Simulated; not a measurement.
The cell of PaCl5 (C2/c, No. 15). The cell is taken from coordinates from a relaxation at fixed volume with the program, DFT r2SCAN, scalar-relativistic, plane waves, PAW.

```yaml
crystal:
  lattice:
    - [8.11280, 0.00000, 0.00000]
    - [0.00000, 11.56083, 0.00000]
    - [-2.40009, 0.00000, 8.08662]
  atoms:
    - { symbol: Pa, position: [0.50000, 0.57119, 0.25000] }
    - { symbol: Pa, position: [0.50000, 0.42881, 0.75000] }
    - { symbol: Cl, position: [0.50000, 0.78770, 0.25000] }
    - { symbol: Cl, position: [0.50000, 0.21230, 0.75000] }
    - { symbol: Cl, position: [0.31886, 0.06386, 0.33814] }
    - { symbol: Cl, position: [0.68114, 0.06386, 0.16186] }
    - { symbol: Cl, position: [0.68114, 0.93614, 0.66186] }
    - { symbol: Cl, position: [0.31886, 0.93614, 0.83814] }
    - { symbol: Cl, position: [0.49794, 0.62821, 0.56416] }
    - { symbol: Cl, position: [0.50206, 0.62821, 0.93584] }
    - { symbol: Cl, position: [0.50206, 0.37179, 0.43584] }
    - { symbol: Cl, position: [0.49794, 0.37179, 0.06416] }
    - { symbol: Pa, position: [0.00000, 0.07119, 0.25000] }
    - { symbol: Pa, position: [0.00000, 0.92881, 0.75000] }
    - { symbol: Cl, position: [0.00000, 0.28770, 0.25000] }
    - { symbol: Cl, position: [0.00000, 0.71230, 0.75000] }
    - { symbol: Cl, position: [0.81886, 0.56386, 0.33814] }
    - { symbol: Cl, position: [0.18114, 0.56386, 0.16186] }
    - { symbol: Cl, position: [0.18114, 0.43614, 0.66186] }
    - { symbol: Cl, position: [0.81886, 0.43614, 0.83814] }
    - { symbol: Cl, position: [0.99794, 0.12821, 0.56416] }
    - { symbol: Cl, position: [0.00206, 0.12821, 0.93584] }
    - { symbol: Cl, position: [0.00206, 0.87179, 0.43584] }
    - { symbol: Cl, position: [0.99794, 0.87179, 0.06416] }
```

At each point the valence sum V of a Na+ ion is computed from the anions within 5 Å (s = exp((R0 − d)/b), R0 fitted to published crystal structures with b = 0.37 Å; R0: Na+–Cl 2.166 Å). Points too close to the other cations are excluded (2.6 Å from Pa). Na+ is a guest here, not part of the formula. This is an empirical screen for pathways, not an energy calculation.

Along which directions could Na+ move by this screen?

Answer. No path opens below 0.7 v.u. These are grid estimates, good to about 0.1 v.u.

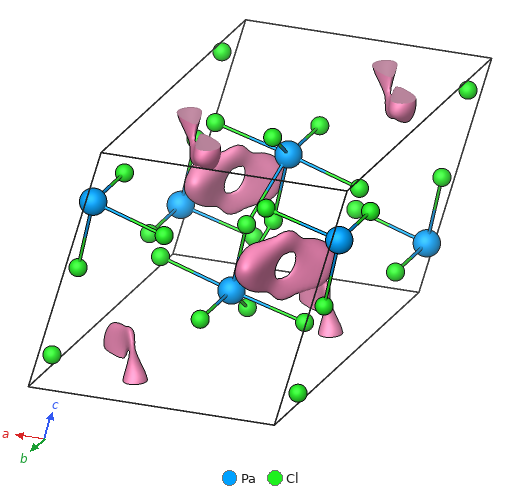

Bond-valence mismatch map for Na+ in PaCl5 (C2/c): the pink surface encloses the points where |V − 1| < 0.25 v.u. (1×1×1 cells, view from a free direction). Pale faces close the region where the drawn box cuts it.

The r2SCAN fixed-volume relaxation behind this (12 atoms in its input) needed 50 s on 8 threads (processor not recorded). The program was a development build.
